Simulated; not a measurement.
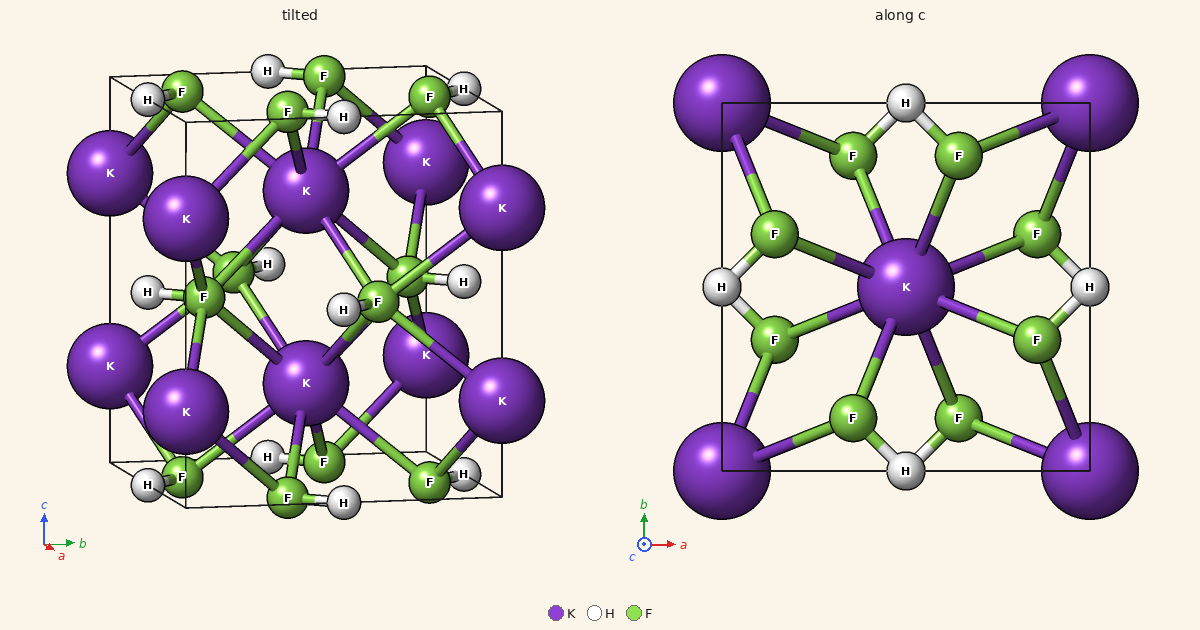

We look at a ball-and-stick model of the crystal slightly off an axis and along the c axis. One conventional unit cell is framed, with atoms on its boundary repeated.

KHF2, space group I4/mcm (No. 140), a = 5.612 Å, b = 5.612 Å, c = 6.729 Å, α = 90.00°, β = 90.00°, γ = 90.00°. The initial geometry was a structure as deposited in the Crystallography Open Database. Earlier steps of the study may have refined or changed the cell and positions. It was the input of a calculation with the program.

This one geometry was computed with an electronic-structure code (DFT, plane waves, PAW) at four levels of theory: HSE06, PBE0, r2SCAN and PBE. It was relaxed beforehand with r2SCAN.

Question: Which level gives the highest pressure at this volume, and what does that say about its equilibrium volume?

Answer: Highest: PBE (2.7 GPa), which points to the largest equilibrium volume. Lowest, with the smallest volume: r2SCAN (0.0 GPa). Levels within 0.5 GPa of each other can't be told apart.

Question: How does the band gap change with the level of theory?

Answer: PBE: a gap of 7.26 eV, indirect; r2SCAN: a gap of 8.00 eV, indirect; HSE06: a gap of 9.40 eV, direct; PBE0: a gap of 10.18 eV, direct.

Question: Collect the results in a table.

Answer:
| level | cutoff (eV) | k-mesh of the run's cell | gap (eV) | pressure (GPa) |
| --- | --- | --- | --- | --- |
| HSE06 | 420 | 4×4×4 | 9.40 | 0.9 |
| PBE0 | 420 | 4×4×4 | 10.18 | 0.9 |
| r2SCAN | 500 | 6×6×6 | 8.00 | 0.0 |
| PBE | 420 | 6×6×6 | 7.26 | 2.7 |

Gaps are taken on the k-mesh or band path of each run.

Wall times with 8 atoms in the input: PBE band structure, 4 s on 2 threads; r2SCAN single point, 5.3 s on 2 threads; PBE0 single point, 30 s on one NVIDIA H100 GPU, with 2 threads; HSE06 single point, 69 s on one NVIDIA H100 GPU, with 2 threads. They ran on 2 threads of AMD EPYC 7R13 (Zen 3), plus one NVIDIA H100 GPU for 2 of the runs. The times give a sense of scale, and aren't a controlled comparison. The hosts were shared, and the program was a development build.
